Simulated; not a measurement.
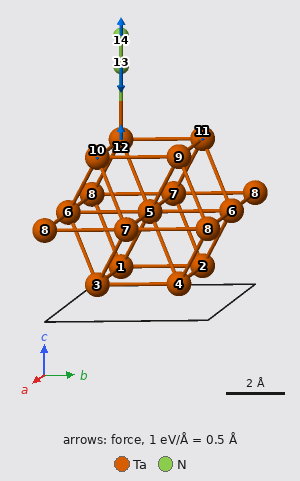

Starting geometry of a slab of composition Ta6N (cut from the Im-3m phase) with the computed forces as blue arrows. The picture is a ball-and-stick view of the cell of the calculation, outlined in the plane, without the vacuum, seen slightly off an axis.

Case: N2 put at a top Ta site. The slab is the (1 1 0) face of Ta with N2 on it. 4 atoms are held fixed.

The calculation used DFT PBE+D3(BJ), scalar-relativistic, plane waves, PAW.

Input file:
```yaml
crystal:
  lattice:
    - [5.6896945747, 0.0, 0.0]
    - [-1.8965648582, 5.3642954889, 0.0]
    - [0.0, 0.0, 24.7456161668]
  atoms:
    - { symbol: Ta, position: [0.25, 0.25, 0.3434951848] }
    - { symbol: Ta, position: [0.25, 0.75, 0.3434951848] }
    - { symbol: Ta, position: [0.75, 0.25, 0.3434951848] }
    - { symbol: Ta, position: [0.75, 0.75, 0.3434951848] }
    - { symbol: Ta, position: [0.5, 0.5, 0.4355414059] }
    - { symbol: Ta, position: [0.5, 0.0, 0.4355414059] }
    - { symbol: Ta, position: [0.0, 0.5, 0.4355414059] }
    - { symbol: Ta, position: [0.0, 0.0, 0.4355414059] }
    - { symbol: Ta, position: [0.75, 0.75, 0.527391105] }
    - { symbol: Ta, position: [0.75, 0.25, 0.527391105] }
    - { symbol: Ta, position: [0.25, 0.75, 0.527391105] }
    - { symbol: Ta, position: [0.25, 0.25, 0.527391105] }
    - { symbol: "N", position: [0.25, 0.25, 0.6332684444] }
    - { symbol: "N", position: [0.25, 0.25, 0.6777207624] }
basis:
  ecutwfc: 420
kpoints:
  mp_grid: { grid: [6, 6, 1] }
hamiltonian:
  xc: pbe
  dispersion: d3bj
scf:
  occupations: { method: gaussian, width: 0.1 }
output:
  forces: true
  eigenvalues: true
  write_density: true
  write_potential: true
  elf: true
  volumetric_format: npy
relax:
  adjacent_minimum: "off"
  f_tol: 0.03
  max_steps: 70
  constraints: [{ sites: [0, 1, 2, 3] }]
efield:
  axis: 3
  dipole_correction: true
  ramp_width: 0.04
```

Command:
```bash
dft run input.yaml --threads 4 --pin off --max-ram 10240MiB --backend cpu --events-out ev --progress --plain --runs-dir out
```

Question: Is this structure relaxed? If not, where do the atoms go?

Answer: It isn't relaxed: the largest force vector, on N13, is 1.92 eV/Å. The final displacements follow the starting forces only in part (cosine between the two patterns 0.34). The energy falls by 0.350 eV per cell of the calculation in 4 accepted moves (6 points after the start). The largest force component left free by the constraints goes from 1.9 to 0.013 eV/Å. The line search rejected the trial step at point 2 of the run, counted from 0. 1 step only repeated the SCF at the same geometry. The largest move is that of N13, 0.30 Å along the normal (−c). Largest moves by element: N 0.30 Å, Ta 0.16 Å. The lattice vectors keep their values. Among the contacts that change: Ta12–N13 2.620 → 2.159 Å, Ta5–Ta12 2.804 → 2.942 Å, Ta6–Ta12 3.250 → 3.369 Å, N13–N14 1.100 → 1.123 Å. Among the angles between lasting bonds that change: Ta12–Ta11–Ta12 180.0° → 172.4°, Ta6–Ta11–Ta12 109.8° → 113.2°, Ta6–Ta11–Ta12 70.2° → 73.4°.

Limits of the set-up: the periodic images lie only 5.7 Å apart, so the values are limited by the cell's size.

The PBE+D3(BJ) relaxation behind this (14 atoms in its input) took 4 min on 4 threads of Intel Xeon Platinum 8259CL (Skylake/Cascade Lake), with a peak memory of 2.1 GiB. The host was shared, and the program was a development build.
